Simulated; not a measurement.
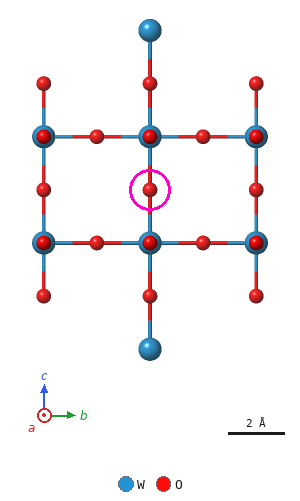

Perfect WO$_{3}$. Style: ball-and-stick. Shown: the atoms within 6.0 Å of one point, in a slice 4.2 Å thick across the line of sight, along the a axis.

All numbers below come from DFT PBE+U, scalar-relativistic, plane waves, PAW. Set-up: plane-wave cutoff 420 eV; k-point mesh 2 × 2 × 2; occupations gaussian; smearing width 0.01 eV; U W 6.2 eV; collinear spin. The cell is small and the k-mesh coarse, so the numbers are rough. The axes drawn are those of the host's conventional cell.

An oxygen atom is replaced by fluorine at the ringed place, in charge state 0. The supercell has 32 sites, and the atoms are relaxed at the host's cell.

Q: How do the neighbours respond?

A: In the host the O atom has 2 W at 1.91 Å; the F atom ends with 2 W at 2.05 Å. Of the host's atoms, a tungsten atom moves furthest from its site, by 0.14 Å. The cell's net moment is 1.00 μB. Relaxing the atoms from the host's sites lowers the energy by 0.88 eV. At a tolerance of 0.02 Å the relaxed supercell has space group Fmmm.

The relaxed defect, seen from the same direction:

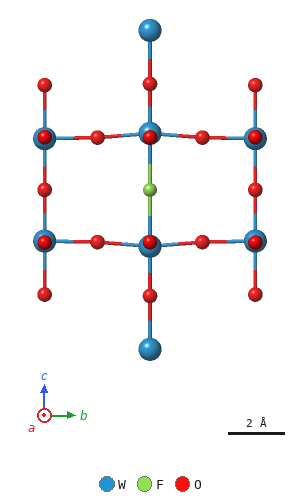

Wall times with 32 atoms in the input, where recorded: PBE+U single point, 17 s; PBE+U relaxation, 2.2 min. They ran on 4 threads of Arm Neoverse N1. The times give a sense of scale, and aren't a controlled comparison. The machines were shared, and the program was a development build.
